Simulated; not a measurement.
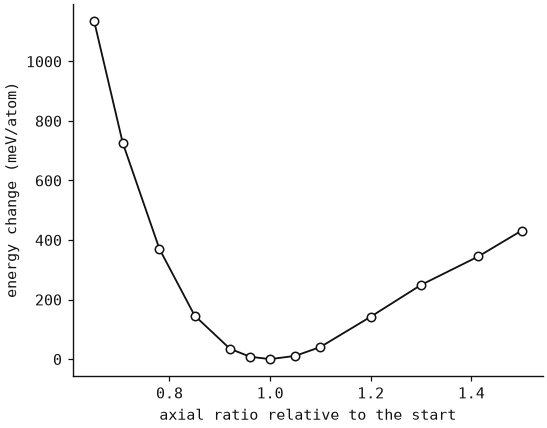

The picture above shows the energy change against relative axial ratio for AlRu, space group Pm-3m (No. 221).

The given structure:
```
CELL_PARAMETERS angstrom
3.00408 0.00000 0.00000
0.00000 3.00408 0.00000
0.00000 0.00000 3.00408
ATOMIC_POSITIONS crystal
Al 0.00000 0.00000 0.00000
Ru 0.50000 0.50000 0.50000
```

Calculation: deformation of a crystal at fixed volume, lengths along the axis scaled against those across it, fractional coordinates fixed, by plane-wave density functional theory with PAW datasets, free energies less that of the undisturbed cell, pressure positive in compression; scalar-relativistic. Level: PBE, no spin polarisation.

wave cutoff 420 eV; k mesh 22×22×22; occupations Gaussian; smearing width 0.15 eV; k shift (0, 0, 0) (mesh steps); start relaxed; path tetragonal; axis direction (0, 0, 1) (Cartesian unit vector).

From this curve and the settings, what does the calculation give for the pressure at the same points?

The pressure goes from 31.9 GPa at relative axial ratio 0.650 to 10.0 GPa at 1.500, not monotonically, with a low of 0.0 GPa at 1.000.

```tsv
axial ratio relative to the start	pressure (GPa)
0.650	31.9
0.707	19.9
0.780	9.3
0.850	3.5
0.920	0.8
0.960	0.2
1.000	0.0
1.050	0.2
1.100	0.9
1.200	3.0
1.300	5.7
1.414	8.1
1.500	10.0
```

Run times: 13 of the runs behind this (PBE single point; inputs of 2 atoms) needed 6.1 to 19 s of wall time each (median 15 s), on one thread of Arm Neoverse V2. Launch command: `dft run input.yaml --threads 1 --pin off --max-ram 2560MiB --backend cpu --events-out ev --progress --plain --runs-dir out`. The hosts were shared, and the program was a development build.
